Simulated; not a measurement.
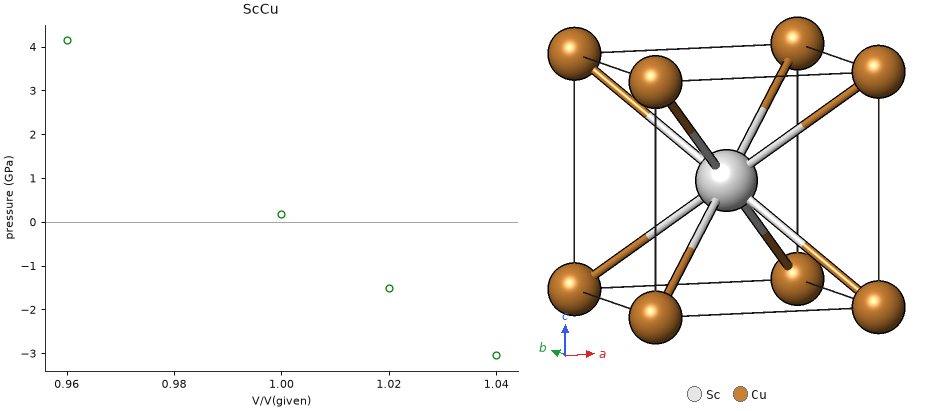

The picture above shows the pressure against V/V(given) for ScCu, space group Pm-3m (No. 221). The conventional cell is drawn beside the plot.

Cell as given: a = 3.256 Å, b = 3.256 Å, c = 3.256 Å, α = 90.00°, β = 90.00°, γ = 90.00°; 2 atoms.

Calculation: periodic Kohn-Sham DFT of a crystal at fixed atoms, scaled to the stated factor times the given cell; pressure positive in compression. Level: PBE.

- method: frozen-core PAW
- relativity: scalar
- k mesh: 11×11×11
- occupations: Fermi–Dirac
- smearing width: 0.05 eV
- wave cutoff: 420 eV
- PAW set: soft_2

V(given) is 17.26 Å³/atom.

The point at V/V(given) 0.98 is left out of the plot. What does the calculation give there?

```json
{"V/V(given)": "0.98", "pressure (GPa)": "2.061"}
```

Time and hardware: 5 timed runs behind this (inputs of 2 atoms) needed 3.6 to 13 s of wall time each (median 3.6 s), on one thread (processor not recorded). The program was a development build.
